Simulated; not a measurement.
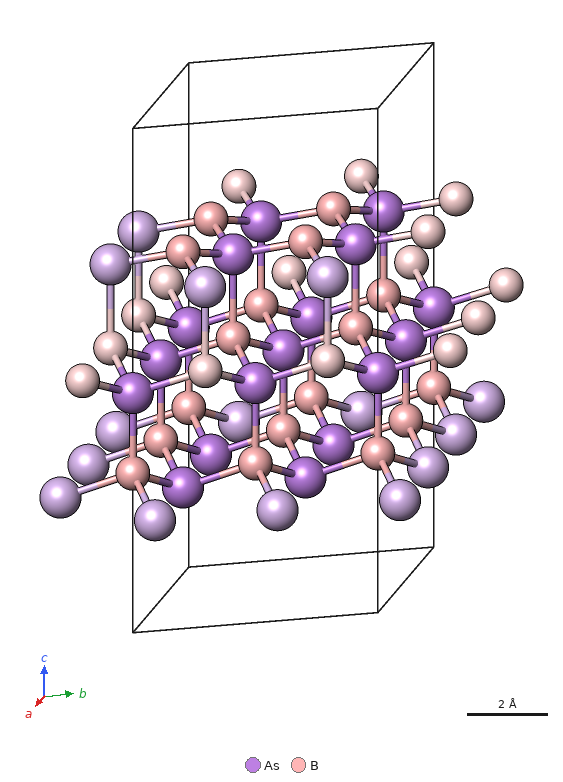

*The input geometry (ball-and-stick view of the 2 × 2 repeat of the cell, with the vacuum cut short, seen slightly off an axis; neighbours outside the cell are drawn fainter). An atom can appear more than once, as a periodic image.*

BAs: single-point calculation

- system: BAs (slab, 6 atoms in the cell)
- method: DFT PBEsol, scalar-relativistic, plane waves, PAW, no spin polarisation

The structure derives from an entry of the Crystallography Open Database. It belongs to a series of runs on one base structure; here: the film alone at its places in the stack. Figures and captions count atoms from 1; the log counts them from 0 in places.

### Input file
```yaml
crystal:
  lattice:
    - [3.2300235054, 0.0, 0.0]
    - [-1.6150117527, 2.7972824105, 0.0]
    - [0.0, 0.0, 32.2070166434]
  atoms:
    - { symbol: As, position: [0.6666666667, 0.3333333333, 0.570896032] }
    - { symbol: B, position: [0.0, 0.0, 0.5940091275] }
    - { symbol: As, position: [0.0, 0.0, 0.6587682137] }
    - { symbol: B, position: [0.3333333333, 0.6666666667, 0.6803348586] }
    - { symbol: As, position: [0.3333333333, 0.6666666667, 0.7479894786] }
    - { symbol: B, position: [0.6666666667, 0.3333333333, 0.7616049463] }
basis:
  ecutwfc: 420
kpoints:
  mp_grid: { grid: [9, 9, 1] }
hamiltonian:
  xc: pbesol
scf:
  occupations: { method: gaussian, width: 0.05 }
output:
  forces: true
  stress: true
  eigenvalues: true
  write_density: true
  write_potential: true
  elf: true
  volumetric_format: npy
efield:
  axis: 3
  dipole_correction: true
  ramp_width: 0.04
```

Run on 4 threads of AMD EPYC (Zen 5), 32 GiB of memory available, shared host.

Command:
```bash
dft run input.yaml --threads 4 --pin off --max-ram 10240MiB --backend cpu --events-out ev --progress --plain --runs-dir out
```

### Log
```
Engine: dft, x86_64-unknown-linux-gnu
Pseudopotentials: kind: paw
Pseudopotential: As, paw, valence charge 15, recommended cutoff 420 eV (normal), As.paw
Pseudopotential: B, paw, valence charge 3, recommended cutoff 420 eV (normal), B.paw
Functional definition: PBEsol
  exchange = pbesol_x
  correlation = pbesol_c
Crystal: 6 atoms, lattice volume = 291.000 Å³
Basis set: ecut = 420 eV, 5795 PW (Γ), exchange–correlation on 48×48×432 points (8 copies of the dense FFT grid, shifted against one another)
Bands: 33, of which v1, the nominal top of the filled ones, is band 27 counted from 1 (26 counted from 0)
Symmetry: 6 space group operations
Space group: P3m1 (ITA 156), of the structure as read, at distance tolerance 6.6e-5 Å
k-points: 12 of 81 (time reversal used)
Non-local potential: As, projectors of the file, l = 0: 2, l = 1: 2, l = 2: 3, l = 3: 1
Non-local potential: B, projectors of the file, l = 0: 2, l = 1: 2, l = 2: 1
PAW form: soft (Blöchl's): semilocal exchange-correlation on the pseudo side does not see the compensation charge
PAW frozen core: As, regenerated for the run's functional, and the local potential with it (the file was generated under x = pbe(κ = 0.804, μ = 0.2195149727645171), c = pbe(β = 0.06672455060314922))
PAW frozen core: B, regenerated for the run's functional, and the local potential with it (the file was generated under x = pbe(κ = 0.804, μ = 0.2195149727645171), c = pbe(β = 0.06672455060314922))
PAW one-centre angular grid: As, 590 points (default); XC on 64 Gauss nodes
PAW one-centre angular grid: B, 110 points (default); XC on 64 Gauss nodes
Initial density: superposition of atomic densities (neutral atoms: chi_scale 0, normalization atom), corrected by the library's trained network
Initial wavefunctions: pseudopotential atomic-orbital guess
Functional: x = pbesol(κ = 0.804, μ = 0.12345679012345678), c = pbesol(β = 0.046)
SCF iter   1: F=—  HF=-14894.587181 eV  |F-HF|=—  |Δ(HF+E_count)|=         —  Δρ=7.81e-3  dr2=3.51e0  ethr=1.77e-3  p=0.039 e·Å  D=2.44e-2 V/Å  ΔV_dip=-0.79 eV  dr2_dipole=1.02e0  V_vac-E_F(+/−)=4.21/5.00 eV  ⟨swp⟩=8.5  Hψ=1921  notcnv=0  defer=4
efield: sawtooth ramp at fractional position 0.1463 (placed from the atoms, in the widest stretch of the axis that holds none; the zero of the levels goes with the place), width 0.0400; the density the first Hamiltonian is built on has a dipole p = 0.039 e·Å; the dipole correction subtracts the counter field D = 2.44e-2 V/Å, which shifts the + side's vacuum level by -0.79 eV against the − side's; the planar-averaged density in the ramp window peaks in size at 1.4e-6 e/Å³
preconditioner: auto → LDOS  [insulator: Δε(μ)=0.198 eV  Ē_g=10.204 eV  σ=0.050 eV  W_gap=0.81  n_scr=20 (ndim 8)  ℏωp=10.7 eV  f_vac=0.695  D(μ)=2.33/eV (n_scr^D=12)  ε∞_Penn≈2.1  β→1.0]
SCF iter   2: F=—  HF=-14895.736134 eV  |F-HF|=—  |Δ(HF+E_count)|=    1.15e0  Δρ=2.49e-2  dr2=4.64e1  ethr=1.77e-3  p=0.182 e·Å  D=1.13e-1 V/Å  ΔV_dip=-3.65 eV  dr2_dipole=1.42e1  V_vac-E_F(+/−)=3.16/6.81 eV  ⟨swp⟩=3.7  Hψ=663  notcnv=0  defer=16  recentre
SCF iter   3: F=—  HF=-14894.505236 eV  |F-HF|=—  |Δ(HF+E_count)|=    1.23e0  Δρ=3.62e-3  dr2=5.48e-1  ethr=1.77e-3  p=0.055 e·Å  D=3.41e-2 V/Å  ΔV_dip=-1.10 eV  dr2_dipole=1.58e-1  V_vac-E_F(+/−)=4.25/5.35 eV  ⟨swp⟩=3.2  Hψ=629  notcnv=0  defer=11
SCF iter   4: F=—  HF=-14894.487369 eV  |F-HF|=—  |Δ(HF+E_count)|=   1.79e-2  Δρ=9.03e-4  dr2=2.06e-2  ethr=1.02e-3  p=0.072 e·Å  D=4.46e-2 V/Å  ΔV_dip=-1.44 eV  dr2_dipole=5.84e-3  V_vac-E_F(+/−)=4.30/5.74 eV  ⟨swp⟩=1.6  Hψ=503  notcnv=0  defer=16
SCF iter   5: F=—  HF=-14894.486714 eV  |F-HF|=—  |Δ(HF+E_count)|=   6.54e-4  Δρ=4.75e-4  dr2=7.59e-3  ethr=3.82e-5  p=0.071 e·Å  D=4.42e-2 V/Å  ΔV_dip=-1.43 eV  dr2_dipole=2.42e-3  V_vac-E_F(+/−)=4.34/5.76 eV  ⟨swp⟩=2.0  Hψ=522  notcnv=0  defer=16
SCF iter   6: F=—  HF=-14894.486564 eV  |F-HF|=—  |Δ(HF+E_count)|=   1.51e-4  Δρ=2.13e-4  dr2=1.09e-3  ethr=1.41e-5  p=0.070 e·Å  D=4.34e-2 V/Å  ΔV_dip=-1.40 eV  dr2_dipole=3.28e-4  V_vac-E_F(+/−)=4.35/5.74 eV  ⟨swp⟩=1.5  Hψ=418  notcnv=0  defer=16
SCF iter   7: F=—  HF=-14894.486561 eV  |F-HF|=—  |Δ(HF+E_count)|=   2.63e-6  Δρ=8.65e-5  dr2=8.72e-5  ethr=2.02e-6  p=0.069 e·Å  D=4.29e-2 V/Å  ΔV_dip=-1.38 eV  dr2_dipole=4.22e-6  V_vac-E_F(+/−)=4.35/5.74 eV  ⟨swp⟩=1.9  Hψ=418  notcnv=0  defer=16
SCF iter   8: F=—  HF=-14894.486561 eV  |F-HF|=—  |Δ(HF+E_count)|=   1.39e-7  Δρ=6.23e-5  dr2=3.68e-5  ethr=1.62e-7  p=0.069 e·Å  D=4.29e-2 V/Å  ΔV_dip=-1.38 eV  dr2_dipole=7.43e-7  V_vac-E_F(+/−)=4.36/5.74 eV  ⟨swp⟩=1.9  Hψ=483  notcnv=0  defer=16
SCF iter   9: F=—  HF=-14894.486558 eV  |F-HF|=—  |Δ(HF+E_count)|=   2.82e-6  Δρ=3.44e-5  dr2=1.67e-5  ethr=6.82e-8  p=0.069 e·Å  D=4.29e-2 V/Å  ΔV_dip=-1.38 eV  dr2_dipole=2.16e-6  V_vac-E_F(+/−)=4.36/5.74 eV  ⟨swp⟩=1.8  Hψ=393  notcnv=0  defer=16
SCF iter  10: F=—  HF=-14894.486557 eV  |F-HF|=—  |Δ(HF+E_count)|=   1.25e-6  Δρ=6.84e-6  dr2=1.07e-6  ethr=3.10e-8  p=0.069 e·Å  D=4.28e-2 V/Å  ΔV_dip=-1.38 eV  dr2_dipole=2.43e-7  V_vac-E_F(+/−)=4.36/5.74 eV  ⟨swp⟩=2.0  Hψ=438  notcnv=0  defer=16
SCF iter  11: F=-14894.486557 eV  HF=-14894.486557 eV  |F-HF|=1.98e-8  |Δ(HF+E_count)|=   1.61e-7  Δρ=2.30e-6  dr2=4.72e-8  ethr=1.85e-10  p=0.069 e·Å  D=4.28e-2 V/Å  ΔV_dip=-1.38 eV  dr2_dipole=3.09e-9  V_vac-E_F(+/−)=4.36/5.74 eV  ⟨swp⟩=19.0  Hψ=3388  notcnv=0
SCF 1 converged in 11 iterations: F = -14894.486557 eV  dr2 = 4.72e-8
  greatest PAW one-centre occupation: 0.999 electrons in one spin orbital (limit 2), on the As atom at site 2 (counted from 0), in its partial waves of l = 2
```

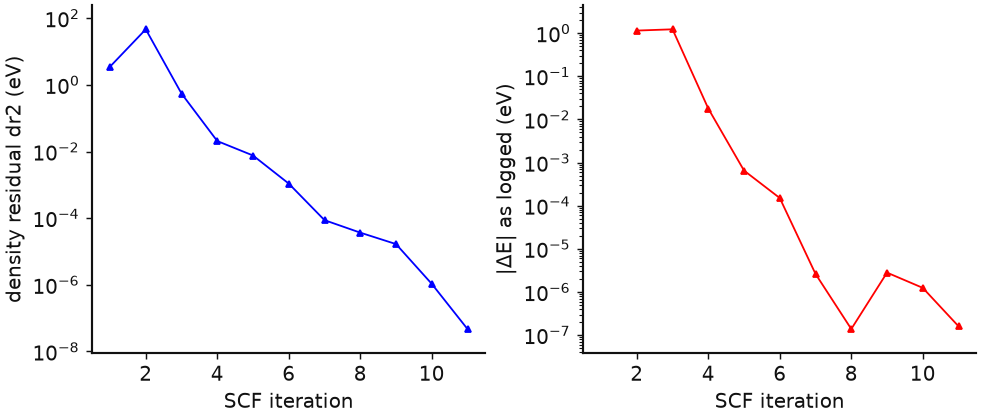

*Convergence of the self-consistent field: density residual dr2 and size of the energy change against the SCF iteration.*

The residual comes down, with one marked jump up, by a factor of about 15, at step 2.

```
WARN: The output density's exchange-correlation potential varies sharply where the density is thin. Do not read a vacuum level from v_tot or v_xc, or from such a field of the output density. On a cell that repeats whose density bears no net charge and no dipole along the vacuum's axis use v_es (v_loc + v_h of the components); under efield.dipole_correction with no amplitude use v_es + v_field, which holds any external_charges[].barrier, or the levels of the report's work_function block, which leave it out; under a non-zero efield.amplitude the vacuum is tilted and has no level; on a cell that repeats and bears such a dipole with no correction it is tilted too, and efield.dipole_correction with no amplitude gives each side of its ramp a level where efield: is served; in a cell that repeats whose density bears a net charge (total_charge, or a fill off its count) it is curved and has none; of a slab under crystal.periodic whose density bears no net charge use v_es, which has a level on each side, short of where the two are joined; of another it falls or rises all the way out and has none; of a slab beside external_charges read slab_vacuum_level instead, which it has where they leave it neutral. The grid or the basis barely resolves most such structure, and the values can differ between equally converged runs; as a rule a tighter scf.convergence.dr2_threshold does not remove it. Where the density itself ripples (under the LDA too) a higher basis.ecutwfc lessens it. The files hold the spikes' plane waves up to the density's cutoff. Files: v_tot_of_output_density and the like, and their columns of v_z.tsv (output.write_potential); v_xc_of_output_density and the like, and their columns of v_comp_z.tsv (output.write_potential_components). Measured: with its Gaussian average of σ = 0.25 Å subtracted twice, the exchange-correlation potential is over 0.1 eV at 1 of the grid points where the equally averaged density (valence and model cores) is under 1e-3 e/Å³, and 0.136 eV at the most among them, at an averaged density of 4.2e-8 e/Å³. The input density's (outcome.potential() and, of a run that writes arrays, v_tot and v_xc) is over 0.1 eV, so measured, at 93 points of its own thin density, 0.119 eV at the most. See output.write_potential in the manual, Limitations
SCF converged after 11 iterations
Free energy (F): -14894.486557 eV
Harris-Foulkes:  -14894.486557 eV  (|F-HF|=1.98e-8)
Internal energy: -14894.480349 eV  (E = F + TS)
E sigma→0 (E₀):  -14894.483453 eV
Entropy (-TS):   -0.006209 eV (-1.035 meV/atom)
Fermi energy:    -0.626889 eV
Dipole field:    D = 0.042720 V/Å  (p = 0.068701 e·Å, saw-weighted, corrected)
Work function:   Φ+ = 4.3640 eV   Φ− = 5.7399 eV
Levels:          The Fermi level and band energies are counted from a zero that moves with the ramp; work functions are not
--- Per-component energies (eV) ---
  E_band       = -1253.277943
  E_kinetic    = 460.840467
  E_local      = -92431.681919  (includes V_loc(G=0)·N_el)
  E_nonlocal   = -1964.985103
  E_hartree    = 46178.314239
  E_xc         = -333.512356
  E_vxc        = -354.123188  (∫ρ·V_xc dr)
  E_paw        = -5608.926587  (= ΣΔE_a)
  E_vpaw       = 679.747946  (= ΣTr[D̂ρ^β])
  E_aug_tail   = 0.000016  (compensation charges beyond the density's cutoff)
  E_efield     = 0.001467  (sawtooth field / dipole correction)
  E_vefield    = 0.284819  (∫n·V_field dr)
  E_ewald      = 38802.526007
  E_core_change = 2.943419  (= ΣΔE_core)
  E_smearing   = -0.006209  (= −TS)
  E_closure    = 0.000000  (closes the sum)
  Σ components = -14894.486557   (vs F -14894.486557, Δ=0.00e0)
--- Forces (eV/Å), atoms counted from 1 ---
  atom   1  As    -0.00000000     0.00000000    -0.47348536
  atom   2  B      0.00000000    -0.00000000     0.26787438
  atom   3  As     0.00000000    -0.00000000     0.12830435
  atom   4  B      0.00000000    -0.00000000    -0.11347489
  atom   5  As     0.00000000     0.00000000     0.03178360
  atom   6  B      0.00000000    -0.00000000     0.15897023
  max |Σ_I F_I| component: 2.77e-5 eV/Å
--- Stress (GPa, compression-positive) ---
        4.668271      -0.000000       0.000000
       -0.000000       4.668271      -0.000000
        0.000000      -0.000000       0.726899
  P = ⅓ Tr σ = 3.3545 GPa (33.545 kbar)
--- Band table (eV; the first three rows and the last of 12) ---
  k-point 0: bands = ["-36.9550", "-36.9216", "-36.9216", "-36.8961", "-36.8961", "-36.3239", "-36.3183", "-36.3183", "-36.2906", "-36.2906", "-35.2762", "-35.2762", "-35.2156", "-35.2156", "-35.2156", "-16.4609", "-15.3424", "-13.8327", "-8.4228", "-5.6057", "-2.3730", "-2.3730", "-1.9377", "-1.3226", "-1.3226", "-0.1493", "-0.1493", "0.6314", "3.3241", "3.3854", "3.8140", "3.8140", "4.0341"]
  k-point 1: bands = ["-36.9536", "-36.9218", "-36.9205", "-36.8965", "-36.8948", "-36.3229", "-36.3182", "-36.3165", "-36.2913", "-36.2903", "-35.2763", "-35.2739", "-35.2165", "-35.2158", "-35.2142", "-16.2622", "-15.1466", "-13.6368", "-8.2474", "-5.4484", "-3.6095", "-2.8309", "-2.5681", "-1.7663", "-1.7354", "-1.3264", "-0.5246", "0.5851", "3.1200", "3.5458", "3.8111", "4.3059", "4.3874"]
  k-point 2: bands = ["-36.9504", "-36.9223", "-36.9184", "-36.8973", "-36.8906", "-36.3224", "-36.3159", "-36.3125", "-36.2929", "-36.2889", "-35.2767", "-35.2682", "-35.2187", "-35.2162", "-35.2105", "-15.6753", "-14.5716", "-13.0614", "-7.7918", "-5.9521", "-5.0244", "-4.7484", "-3.6875", "-3.5127", "-2.5467", "-1.3493", "-1.2963", "0.1289", "2.3764", "3.1743", "3.9860", "4.3055", "4.8509"]
  k-point 11: bands = ["-36.9415", "-36.9209", "-36.9197", "-36.8908", "-36.8865", "-36.3147", "-36.3111", "-36.3109", "-36.2906", "-36.2899", "-35.2687", "-35.2630", "-35.2210", "-35.2198", "-35.2025", "-12.7920", "-12.1178", "-10.5982", "-9.4930", "-8.8000", "-8.0846", "-7.4843", "-6.6777", "-5.7936", "-4.0838", "-3.9944", "-1.3204", "-0.5519", "2.9365", "3.1050", "4.4861", "4.8533", "6.0192"]
```

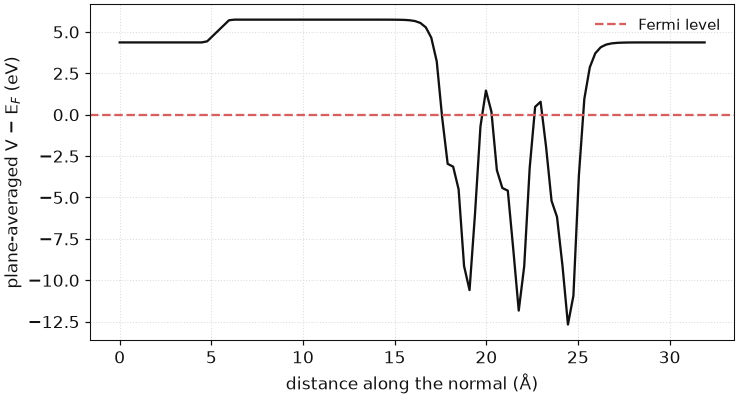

*Plane average of the electrostatic potential energy of an electron across the cell, from the Fermi level.*

The vacuum level lies 4.36 eV above the Fermi level on the upper side and 5.74 eV on the lower.

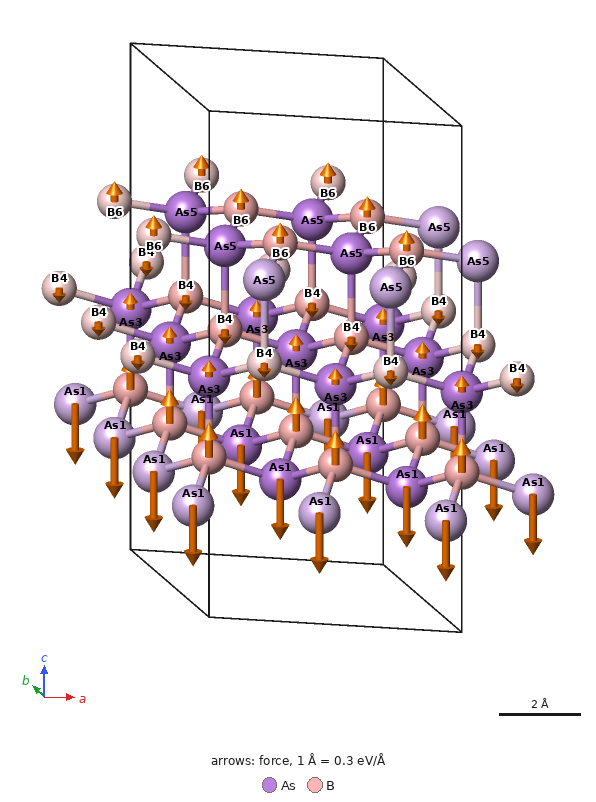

*Forces on the atoms as orange arrows (ball-and-stick view of the 2 × 2 repeat of the cell, with the vacuum cut short, seen slightly off an axis; neighbours outside the cell are drawn fainter; atoms are numbered from 1 in the order of the input); the smallest are left out.*

The largest act on As1 (0.47 eV/Å); B2 (0.27 eV/Å); B6 (0.16 eV/Å). The geometry is not a stationary point of this energy.

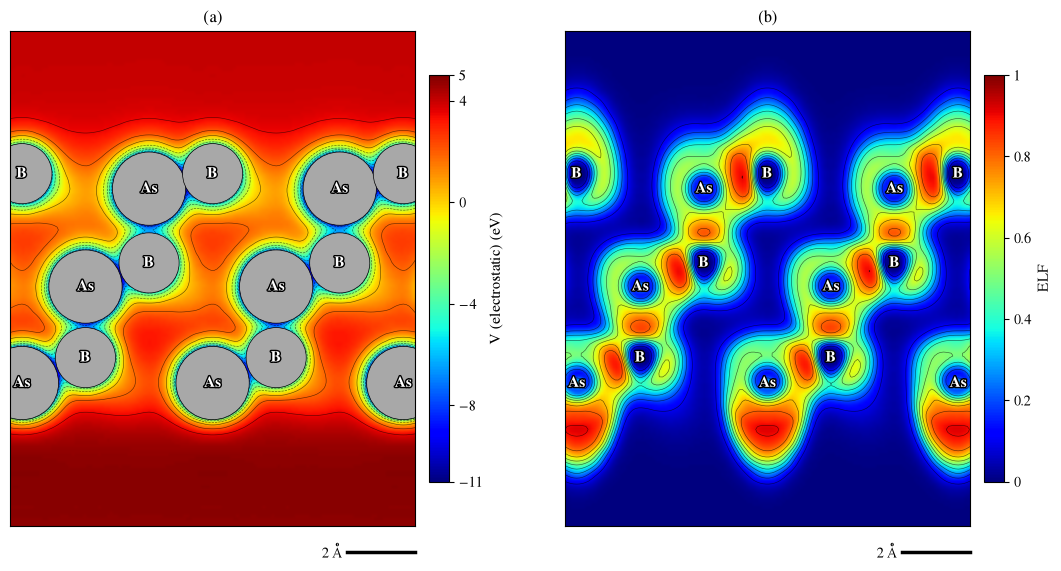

*(a) electrostatic potential (local pseudopotential plus Hartree) felt by an electron; (b) ELF on the (110) plane of the calculation cell, a cut from vacuum to vacuum. Grey discs, where drawn, cover atomic cores.*

The section cuts through As and B sites. B–As (1.99 Å): the ELF peaks at about 0.90 between the atoms (a shared electron pair). B–As (2.09 Å): the ELF peaks at about 0.85 between the atoms (a covalent bond). B–As (2.18 Å): the ELF peaks at about 0.80 between the atoms, which marks a covalent bond. In a PAW calculation such maps are meaningful between the atoms, not at the nuclei.

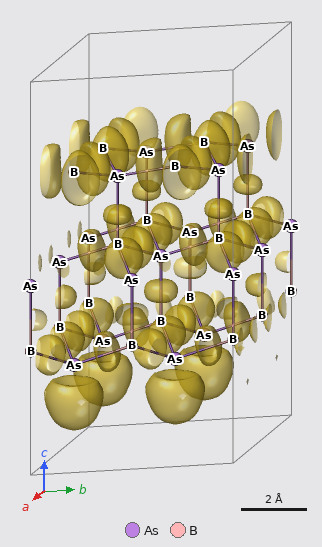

*Isosurface of the ELF at 0.7 (yellow), seen slightly off an axis. Core shells and regions of very low density are left out. Sticks mark near contacts.*

Values along some short contacts: B–As (1.92 Å): the ELF peaks at about 0.90 between the atoms, as expected for localised, shared-pair bonding.

### Summary

```json
{"quantity": "outcome", "value": "converged"}
{"quantity": "electrons treated", "value": "54"}
{"quantity": "free energy", "value": "−14894.4866 eV"}
{"quantity": "work function, top face", "value": "4.36 eV"}
{"quantity": "work function, bottom face", "value": "5.74 eV"}
{"quantity": "Fermi energy", "value": "−0.627 eV"}
{"quantity": "gap on the k-point mesh", "value": "none (metallic)"}
{"quantity": "work function (upper face)", "value": "4.36 eV"}
{"quantity": "largest force (length of the vector)", "value": "0.473 eV/Å"}
{"quantity": "wall time", "value": "1.8 s (CPU time 6.2 s)"}
{"quantity": "peak memory", "value": "0.67 GiB"}
```

### Notes

Warnings of the run: the exchange-correlation potential is rough where the density is thin.
